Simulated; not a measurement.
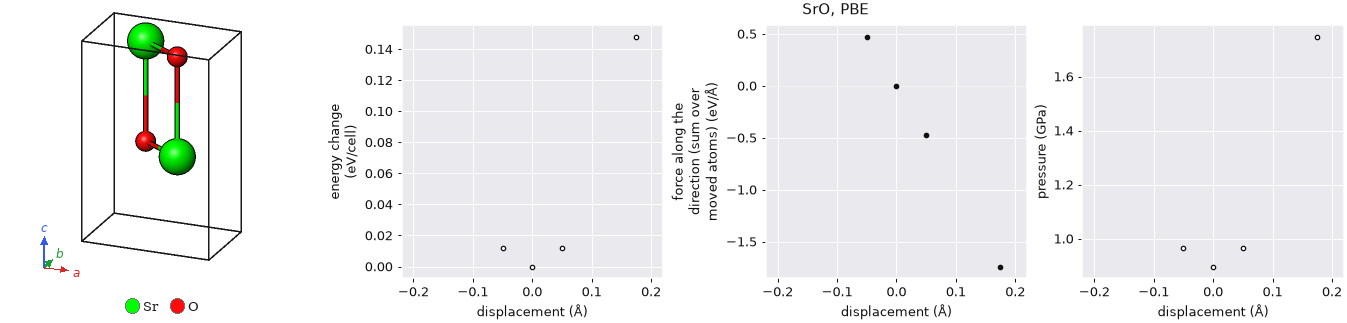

The picture above shows the energy change, force along the direction (sum over moved atoms) and pressure against displacement for SrO, space group P6_3mc (No. 186). The cell is drawn beside the plot.

The given structure:
```yaml
crystal:
  lattice:
    - [4.27547, 0.00000, 0.00000]
    - [-2.13773, 3.70266, 0.00000]
    - [0.00000, 0.00000, 5.15559]
  atoms:
    - { symbol: Sr, position: [0.33333, 0.66667, 0.93813] }
    - { symbol: Sr, position: [0.66667, 0.33333, 0.43813] }
    - { symbol: O, position: [0.33333, 0.66667, 0.43687] }
    - { symbol: O, position: [0.66667, 0.33333, 0.93687] }
```

Method: all atoms of one element of a crystal moved along a line, all else fixed, by plane-wave density functional theory with PAW datasets, free energies less that of the undisturbed cell, pressure positive in compression; scalar-relativistic. Level: PBE, no spin polarisation.

- wave cutoff: 420 eV
- k mesh: 6×6×6
- occupations: Gaussian
- smearing width: 0.05 eV
- k shift: (0, 0, 0) (mesh steps)
- start: as given
- moved element: O
- direction: (0, 1, 0) (Cartesian unit vector)

The points at displacement −0.15, −0.05, 0.1 and 0.2 follow from computed ones by symmetry.

The points at displacement −0.200 Å, −0.150 Å, −0.100 Å, 0.100 Å, 0.150 Å and 0.200 Å are left out of the plot. What values does the calculation give there?

```
displacement (Å)  energy change (eV/cell)  force along the direction (sum over moved atoms) (eV/Å)  pressure (GPa)
          -0.200                   0.1949                                                     2.02           2.014
          -0.150                   0.1079                                                     1.47           1.518
          -0.100                   0.0474                                                     0.96           1.170
           0.100                   0.0474                                                    -0.96           1.170
           0.150                   0.1079                                                    -1.47           1.518
           0.200                   0.1949                                                    -2.02           2.014
```

Limits of the calculation: reference crystal is not relaxed.

Timing: 6 of the runs behind this (PBE single point; inputs of 4 atoms) took 8.1 to 33 s of wall time each (median 22 s), on one thread of Arm Neoverse N1. Launch command: `dft run input.yaml --threads 1 --pin off --max-ram 1228MiB --backend cpu --events-out ev --progress --plain --runs-dir out`. The hosts were shared with other jobs. The program was a development build.
